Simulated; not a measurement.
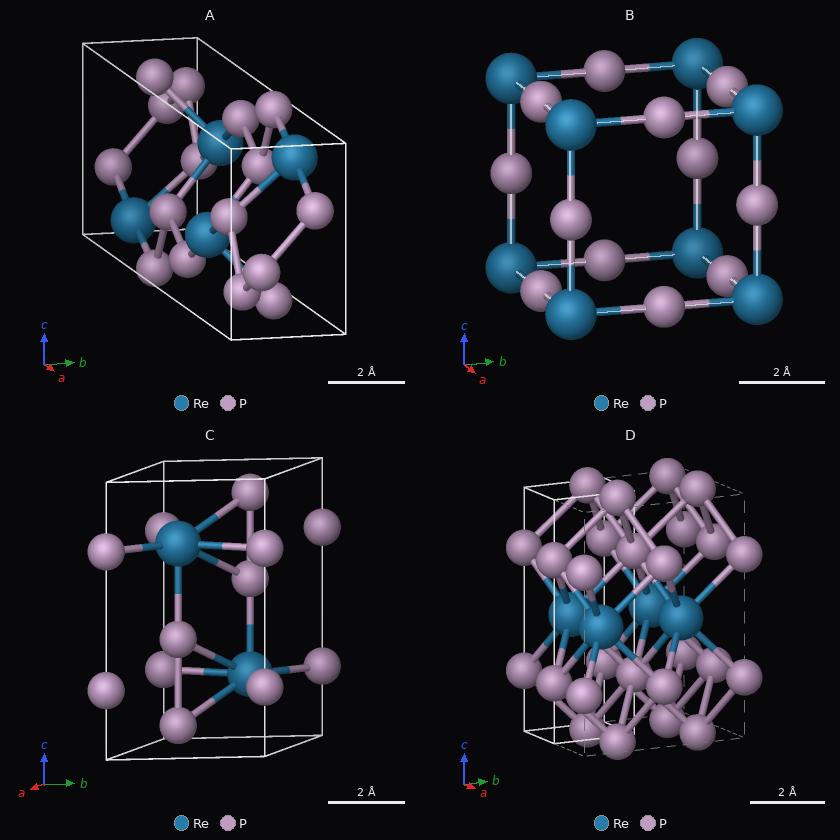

Four structures of ReP$_{3}$, each relaxed to rest (conventional cells in solid outline, small ones repeated, each panel with its own scale). Method: DFT PBE, scalar-relativistic, plane waves, PAW, without spin polarisation.

**What are the structures shown?**

A: 16 atoms a cell on a primitive orthorhombic lattice, Pnma; B: ReO₃ type, Pm-3m; C: 8 atoms a cell on a primitive hexagonal lattice, P6_3/mmc; D: 4 atoms a cell on a primitive hexagonal lattice, P-6m2.

**Which of these is lowest in energy, and how far above it do the others lie?**

A, then D (+399 meV/atom), C (+573 meV/atom) and B (+1062 meV/atom), energies at zero smearing.

**Collect the results in a table.**

| panel | structure | E − E(lowest) (meV/atom) | volume (Å³/atom) | gap (eV) |
| --- | --- | --- | --- | --- |
| A | Pnma | 0 | 15.7 | 0.14 |
| D | P-6m2 | 399 | 13.9 | metal |
| C | P6_3/mmc | 573 | 14.8 | metal |
| B | Pm-3m | 1062 | 25.1 | metal |

Some of these may be structure types tried for this composition rather than known phases, and the most stable form need not be among them. Gaps are taken on the k-mesh, the band path or extra points of each run.

Run times: 4 timed runs behind this (PBE cell relaxation; inputs of 4 to 16 atoms) needed 20 s to 18 min of wall time each, on one thread of Arm Neoverse V1 or Arm Neoverse V2. Launch command: `dft run input.yaml --threads 1 --pin off --max-ram 2560MiB --backend cpu --events-out ev --progress --plain --runs-dir out`. The hosts were shared with other jobs. The program was a development build.
